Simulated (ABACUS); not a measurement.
**Energy of Sb along an even scaling of the cell**

System: Sb (R-3m, 2 atoms in the cell).
Method: Kohn-Sham DFT of a periodic cell, PBEsol, PseudoDojo NC SR 0.4.1 PBEsol standard, no spin polarisation (ABACUS 3.10.1).

The 7 runs differ only in the geometry, by an even scaling of the cell at fixed fractional positions. The structure derives from an entry of the Crystallography Open Database.

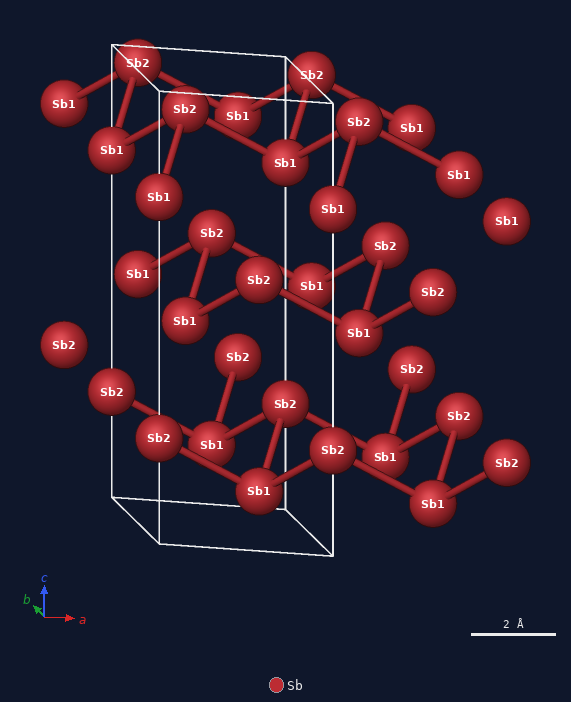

Figure 1. The structure of run 4 (ball-and-stick view of the cell 3 times as large as that of the calculation, set on its symmetry axes, repeated 2 × 2 × 1, seen slightly off an axis; atoms are numbered from 1 in the order of the input).

### Input of run 4
```
INPUT_PARAMETERS
suffix              Sb
calculation         scf
basis_type          pw
pseudo_dir          ./
symmetry            1
dft_functional      pbesol
ecutwfc             81
pseudo_rcut         10
nspin               1
nbands              19
ks_solver           dav
smearing_method     fd
smearing_sigma      0.00367493
scf_thr             1e-08
scf_nmax            100
mixing_type         broyden
mixing_beta         0.7
cal_force           1
cal_stress          1
kpar                4
```

### File STRU of run 4
```
ATOMIC_SPECIES
Sb 121.7600 Sb.upf

LATTICE_CONSTANT
1.8897261246

LATTICE_VECTORS
2.1542000000 1.2437279499 3.7580000000
-2.1542000000 1.2437279499 3.7580000000
0.0000000000 -2.4874558998 3.7580000000

ATOMIC_POSITIONS
Direct

Sb
0.0
2
0.7665100000 0.7665100000 0.7665100000 1 1 1
0.2334900000 0.2334900000 0.2334900000 1 1 1
```

### File KPT of run 4
```
K_POINTS
0
Gamma
6 6 6 0 0 0
```

Command:
```bash
OMP_NUM_THREADS=1 mpirun -np 4 abacus > log
```

Run 5 differs from it as follows:
```diff
-2.1542000000 1.2437279499 3.7580000000
--2.1542000000 1.2437279499 3.7580000000
-0.0000000000 -2.4874558998 3.7580000000
+2.1684666409 1.2519647989 3.7828881425
+-2.1684666409 1.2519647989 3.7828881425
+0.0000000000 -2.5039295978 3.7828881425
```

### Results, with one run withheld

```csv
run,volume per atom (Å³),"free energy per atom, from the lowest run given (meV)",pressure (GPa)
1,28.393,23.12,4.12
2,28.998,10.26,2.62
3,29.602,2.73,1.28
4,30.206,0.00,0.07
5,30.810,?,?
6,31.414,7.16,−2.02
7,32.018,16.27,−2.91
```

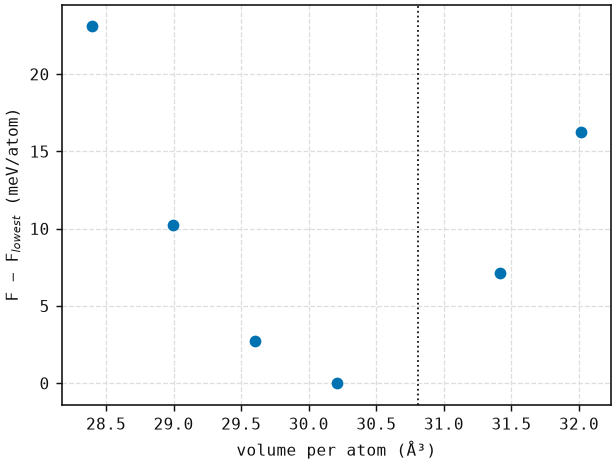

Figure 2. Free energy per atom of the runs given; the dotted line marks run 5.

What should run 5 give?

A cubic polynomial in V^(−2/3) (the Birch–Murnaghan form), fitted to the 6 runs given, misses them by under 0.01 meV per atom. With x = V^(−2/3) − 0.10344 Å⁻², it reads F = 0.24918 + 1125.4 x + 1.1443e+06 x² − 1.1206e+05 x³ (meV per atom). At run 5 it gives 1.61 meV per atom, and the run itself gives 1.61. The slope of the fit gives a pressure −dF/dV of −0.97 GPa there, and the run prints −1.03 GPa. The two needn't agree exactly: the fit is approximate, and the printed stress carries an error of its own. The fit has its minimum at 30.274 Å³ per atom, where V d²F/dV² gives 57.1 GPa. Cell shape and fractional positions are held, so this is the stiffness under even scaling; the relaxed bulk modulus wasn't computed.

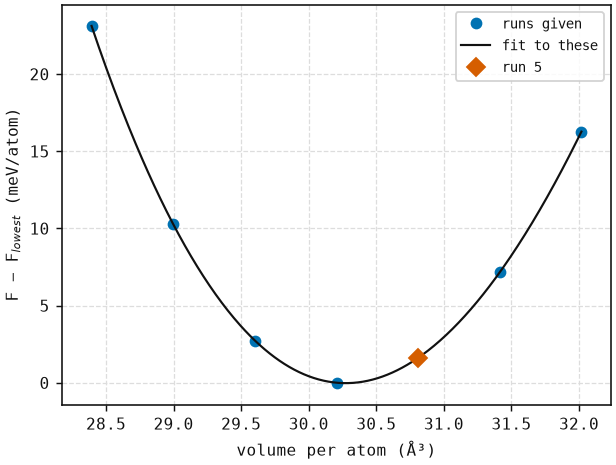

Figure 3. The fit and the withheld run.

### Some lines of the output (run 5)
```
[...]
                          Volume (Bohr^3) = 415.83
                             Volume (A^3) = 61.6196
 E_Fermi        0.7384552459         10.0471990619
 E_Fermi        0.7379651196         10.0405305516
 E_Fermi        0.7390667357         10.0555188079
 E_Fermi        0.7390793378         10.0556902681
 E_Fermi        0.7391634933         10.0568352628
 E_KS(sigma->0) -363.1332318831      -4940.6810867657
 E_Fermi        0.7391694605         10.0569164507
 final etot is -4940.6823103 eV
 EFERMI = 10.056916451 eV
 TOTAL-PRESSURE: -10.251573 KBAR
 !FINAL_ETOT_IS -4940.6823103445949528 eV
```

Time and hardware: 7 timed runs behind this (PBEsol equation of state; inputs of 2 atoms) needed 8 to 9 s of wall time each (median 8.7 s), on 4 MPI ranks of AMD EPYC 9R14 (Zen 4). The hosts were shared with other jobs, which can slow a run.
